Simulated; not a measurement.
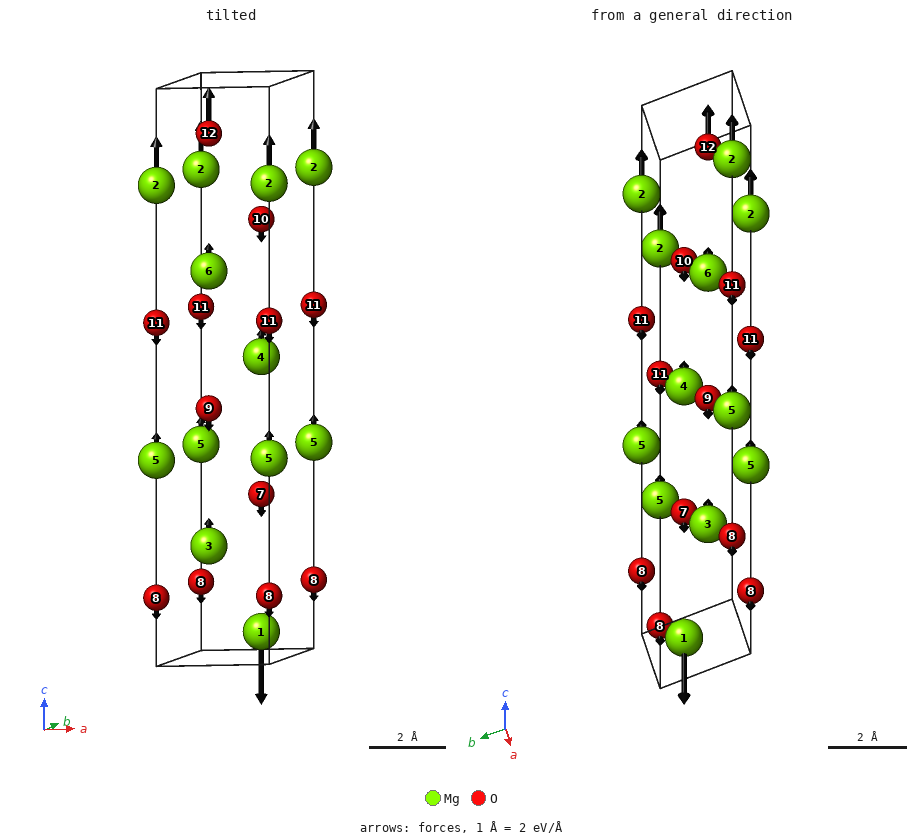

A spheres-only picture of a crystal structure, seen slightly off an axis and from a general direction. The simulation cell is outlined; an atom on or near a face, edge or corner is repeated at each equivalent position. The arrows are the computed forces on the atoms.

System: MgO. All computed values are from DFT LDA, scalar-relativistic, plane waves, PAW. Settings: a kinetic-energy cutoff of 420 eV, Brillouin-zone sampling on a 9×9×2 mesh, Gaussian smearing of 0.05 eV, no spin polarisation.

**Are the forces small enough to call this converged?**

No. The atoms still feel forces of up to about 3 eV/Å, far above a usual threshold of 0.01 to 0.03 eV/Å.

**Find the atom with the largest force.**

Mg1, about 3 eV/Å.

Starting structure: a measured structure from the Crystallography Open Database. The cell was then strained or its atoms displaced on purpose. The program was used for an electronic-structure calculation on it.

Time and hardware: the LDA single point behind this (12 atoms in its input) took 8 s on 2 threads of Arm Neoverse V2, with a peak memory of 0.4 GiB. The host was shared, and the program was a development build.
